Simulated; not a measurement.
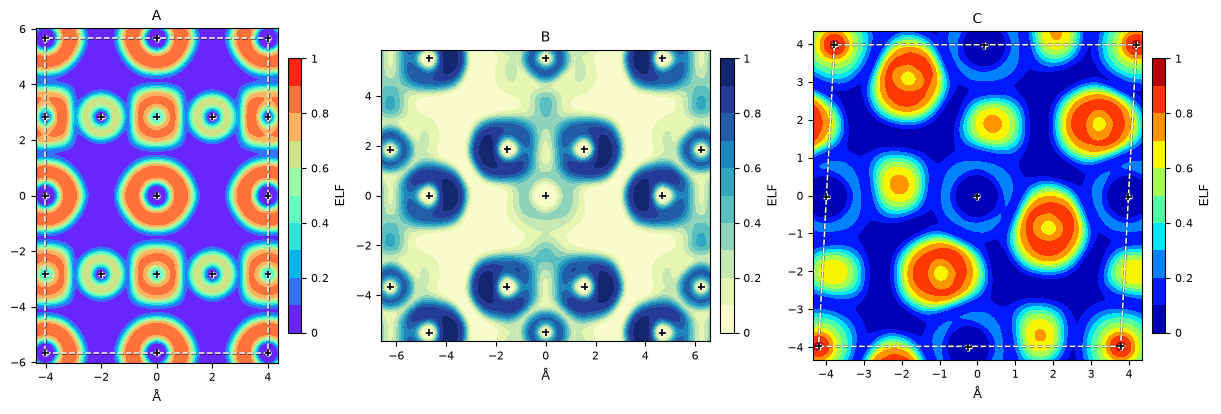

The electron localisation function of 3 systems, each on a plane through atoms (crosses mark nuclei in the plane).

Method: DFT, PBE, plane-wave PAW, default files, scalar-relativistic.

System 1: CdIn₁₅O₂₄ (cell with a defect), the (100) plane of the calculation cell. Computed pressure about 9 GPa in this cell; spin-polarised.

System 2: Ba₈Ti₈NO₂₃ (cell with a defect), the (011) plane of the calculation cell. Computed pressure about 2 GPa in this cell; spin-polarised.

```xyz
40
Lattice="8.0120 0.0000 0.0000 0.0000 8.0120 0.0000 0.0000 0.0000 8.0120" Properties=species:S:1:pos:R:3 pbc="T T T"
Ba    2.0030    2.0030    2.0030
Ba    2.0030    2.0030    6.0090
Ba    2.0030    6.0090    2.0030
Ba    2.0030    6.0090    6.0090
Ba    6.0090    2.0030    2.0030
Ba    6.0090    2.0030    6.0090
Ba    6.0090    6.0090    2.0030
Ba    6.0090    6.0090    6.0090
Ti    0.0000    0.0000    0.0000
Ti    0.0000    0.0000    4.0060
Ti    0.0000    4.0060    0.0000
Ti    0.0000    4.0060    4.0060
Ti    4.0060    0.0000    0.0000
Ti    4.0060    0.0000    4.0060
Ti    4.0060    4.0060    0.0000
Ti    4.0060    4.0060    4.0060
N     2.0030    0.0000    0.0000
O     2.0030    0.0000    4.0060
O     2.0030    4.0060    0.0000
O     2.0030    4.0060    4.0060
O     6.0090    0.0000    0.0000
O     6.0090    0.0000    4.0060
O     6.0090    4.0060    0.0000
O     6.0090    4.0060    4.0060
O     0.0000    2.0030    0.0000
O     0.0000    2.0030    4.0060
O     0.0000    6.0090    0.0000
O     0.0000    6.0090    4.0060
O     4.0060    2.0030    0.0000
O     4.0060    2.0030    4.0060
O     4.0060    6.0090    0.0000
O     4.0060    6.0090    4.0060
O     0.0000    0.0000    2.0030
O     0.0000    0.0000    6.0090
O     0.0000    4.0060    2.0030
O     0.0000    4.0060    6.0090
O     4.0060    0.0000    2.0030
O     4.0060    0.0000    6.0090
O     4.0060    4.0060    2.0030
O     4.0060    4.0060    6.0090
```

System 3: GeW₇S₁₆ (cell with a defect), the (110) plane of the calculation cell. Computed pressure about 4 GPa in this cell.

```cif
data_structure
_symmetry_space_group_name_H-M 'P 1'
_symmetry_Int_Tables_number 1
_cell_length_a 6.3600
_cell_length_b 6.3600
_cell_length_c 12.5000
_cell_angle_alpha 90.000
_cell_angle_beta 90.000
_cell_angle_gamma 120.000
_cell_volume 437.88
loop_
_atom_site_label
_atom_site_type_symbol
_atom_site_fract_x
_atom_site_fract_y
_atom_site_fract_z
_atom_site_occupancy
Ge1 Ge 0.16667 0.33333 0.25000 1
W1 W 0.16525 0.83263 0.25000 1
W2 W 0.66737 0.33475 0.25000 1
W3 W 0.66737 0.83263 0.25000 1
W4 W 0.33331 0.16669 0.75000 1
W5 W 0.33331 0.66662 0.75000 1
W6 W 0.83338 0.16669 0.75000 1
W7 W 0.83333 0.66667 0.75000 1
S1 S 0.16667 0.33333 0.62447 1
S2 S 0.16679 0.83340 0.62443 1
S3 S 0.66660 0.33321 0.62443 1
S4 S 0.66660 0.83340 0.62443 1
S5 S 0.33592 0.16408 0.12592 1
S6 S 0.33592 0.67184 0.12592 1
S7 S 0.82816 0.16408 0.12592 1
S8 S 0.83333 0.66667 0.12425 1
S9 S 0.16667 0.33333 0.87553 1
S10 S 0.16679 0.83340 0.87557 1
S11 S 0.66660 0.33321 0.87557 1
S12 S 0.66660 0.83340 0.87557 1
S13 S 0.33592 0.16408 0.37408 1
S14 S 0.33592 0.67184 0.37408 1
S15 S 0.82816 0.16408 0.37408 1
S16 S 0.83333 0.66667 0.37575 1
```

### Which map belongs to which system?

Panel A is system 2, Ba₈Ti₈NO₂₃: the plane holds Ba, Ti, N and O. Ti–N (2.00 Å): the ELF peaks at about 0.85 in the valence shell of N, 0.6 Å from its nucleus, and is about 0.30 at the midpoint; no shared electron pair shows on this line. Panel B is system 3, GeW₇S₁₆: the plane holds Ge, W and S. W–S (2.41 Å): the ELF peaks at about 0.85 in the valence shell of S, 0.8 Å from its nucleus, and is about 0.45 at the midpoint. Panel C is system 1, CdIn₁₅O₂₄: the plane holds Cd and In.

Run times: 3 timed runs behind this (inputs of 24 to 40 atoms) took 74 s to 7 min of wall time each, on 1 to 4 threads of Arm Neoverse V1. Launch command of the longest: `dft run input.yaml --threads 4 --pin off --max-ram 8192MiB --backend cpu --events-out ev --progress --plain --runs-dir out`. The hosts were shared, and the program was a development build.
